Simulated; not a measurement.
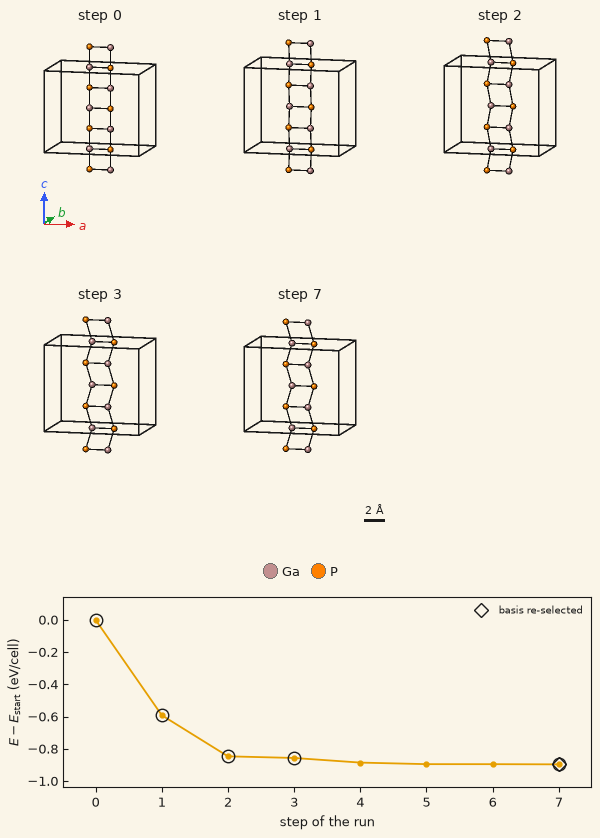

Frames of a relaxation of a wire of composition GaP, marked on the history of the run. The picture is a ball-and-stick view of the 2 repeat of the cell, with the vacuum cut short, seen slightly off an axis.

Case: ladder chain of atoms.

Method: DFT PBEsol, scalar-relativistic, plane waves, PAW. (plane-wave cutoff 420 eV; k-point mesh 1 × 1 × 15; occupations gaussian; smearing width 0.05 eV; collinear spin; cell relaxed at fixed a, b, alpha, beta, gamma; force threshold 0.01 eV/Å; at most 45 steps)

Q: What happens along the run?

A: The largest moves relative to the structure's centre, 0.38 Å, are those of P atoms. Largest moves by element: P 0.38 Å, Ga 0.27 Å. Along the periodic axis the drawn cell goes c 8.478 → 8.788 Å (+3.7 %). Near-neighbour distances that change, for instance: Ga–P 2.119 → 2.292 Å, Ga–P 2.225 → 2.337 Å. Bond angles that change, for instance: P–Ga–P 180.0° → 146.8°, Ga–P–Ga 180.0° → 146.8°, P–Ga–P 90.0° → 106.6°. The energy falls by 0.896 eV per cell of the calculation in 6 accepted moves (7 points after the start). Largest force component: 1.7 eV/Å at the start, 0.0073 eV/Å at the end. The SCF was repeated once at an unchanged geometry on a basis and grid sized afresh for the cell, which shifted the energy by 1.1 meV per cell of the calculation at most. The program noted that the starting moments weren't kept. Energy changes below include the shifts from bases selected anew. From step 0 to 1: P atoms move most (0.08 Å), energy −0.592 eV per cell of the calculation. From step 1 to 2: P atoms move most (0.19 Å), energy −0.255 eV per cell of the calculation. From step 2 to 3: P atoms move most (0.13 Å), energy −10.2 meV per cell of the calculation. From step 3 to 7: energy −39.6 meV per cell of the calculation.

Timing: the PBEsol cell relaxation behind this (4 atoms in its input) took 25 s on 2 threads of AMD EPYC 9R45 (Zen 5), with a peak memory of 0.81 GiB. Launch command: `dft run input.yaml --threads 2 --pin off --max-ram 5120MiB --backend cpu --events-out ev --progress --plain --runs-dir out`. The host was shared with other jobs. The program was a development build.
